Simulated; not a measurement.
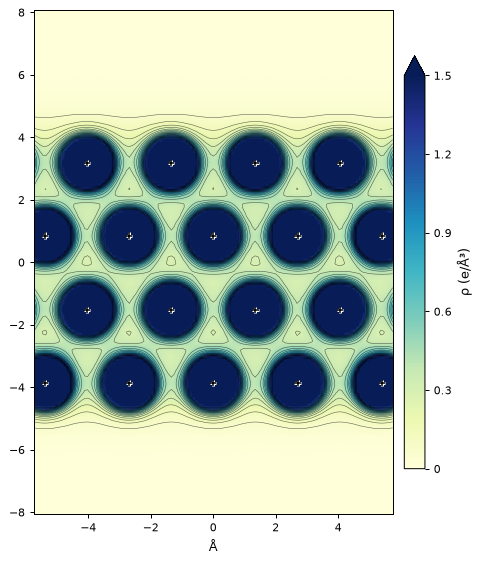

The valence pseudo-density on a plane through atoms (crosses mark nuclei in the plane).

Method: DFT PBE+D3(BJ), scalar-relativistic, plane waves, PAW.

Candidates:
A. Ru32CO (slab), a = 5.40 Å, b = 8.53 Å, c = 27.94 Å, α = 90.00°, β = 90.00°, γ = 90.00°. Relaxed with some atoms held in place (force components of up to 0.8 eV/Å remain on those); computed without spin polarisation.
B. Ru (slab), a = 5.40 Å, b = 8.53 Å, c = 24.79 Å, α = 90.00°, β = 90.00°, γ = 90.00°. Relaxed with some atoms held in place (force components of up to 0.9 eV/Å remain on those); computed without spin polarisation.

Q: Which system is this?

A: Candidate B: Ru on the (010) plane of the calculation cell, a cut from vacuum to vacuum, which holds Ru. Ru–Ru (2.69 Å): ρ at the midpoint is about 0.4 e/Å³. Ru–Ru (2.70 Å): ρ at the midpoint is about 0.39 e/Å³.

Time and hardware: of two timed runs behind this (PBE+D3(BJ) relaxation; inputs of 32 to 34 atoms), the shorter took 4.5 min of wall time and the longer 11 min, on 8 threads of Intel Xeon Platinum 8259CL (Skylake/Cascade Lake). The hosts were shared, and the program was a development build.
